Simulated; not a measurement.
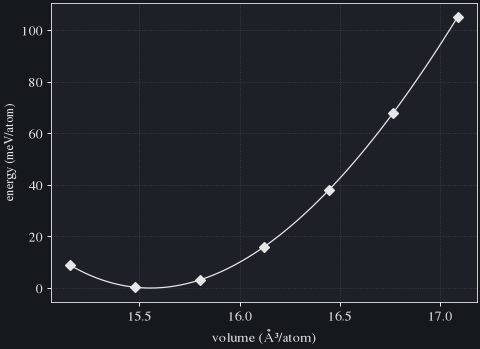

The plot gives the computed energy against volume for TaRu, space group Cmmm (No. 65).

Starting cell:
```yaml
crystal:
  lattice:
    - [1.65412, -2.34161, 0.00000]
    - [1.65412, 2.34161, 0.00000]
    - [0.00000, 0.00000, 4.16242]
  atoms:
    - { symbol: Ta, position: [0.50000, 0.50000, 0.50000] }
    - { symbol: Ru, position: [0.00000, 0.00000, 0.00000] }
```

How it was computed, with an electronic-structure code: plane-wave DFT, no spin polarisation; energies at scaled volumes of the given cell, shape and fractions fixed, counted from the fit's minimum, third-order Birch-Murnaghan fit. Level: PBEsol.

| setting | value |
| --- | --- |
| k mesh | 10×10×7 |
| occupations | Fermi–Dirac |
| smearing width | 0.05 eV |
| potentials | built-in PAW |
| wave cutoff | 420 eV |
| density cutoff | 1680 eV |

This calculation gives: equilibrium volume 15.55 Å³/atom and bulk modulus 263 GPa.

Now the level changes from PBEsol to LDA. How do these quantities change?

The equilibrium volume falls from 15.55 to 15.23 Å³/atom (−2.1 %) and the bulk modulus rises from 263 to 278 GPa (+5.7 %).

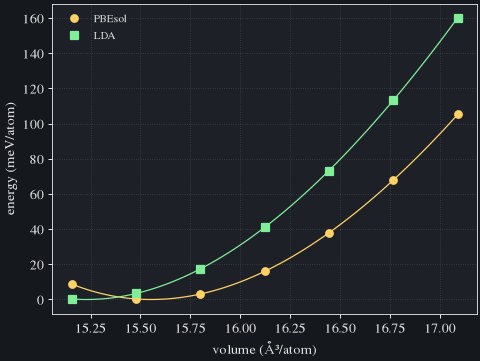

The two results together.

For both, limits of the calculation: the atomic fractions, and in a volume scan the shape, are frozen while scaling, which makes layered, chain and framework solids too stiff.

V0 and the bulk modulus come from third-order Birch–Murnaghan fits.

Wall time of the runs with 2 atoms in the input: LDA single point (7 runs), 7.3 to 15 s each; PBEsol single point (7 runs), 9.9 to 17 s each; LDA equation of state, 72 s; PBEsol equation of state, 87 s. They ran on 2 threads of Intel Xeon at 2.5 GHz (Skylake/Cascade Lake). This isn't a like-for-like benchmark. The hosts were shared with other jobs. The program was a development build.
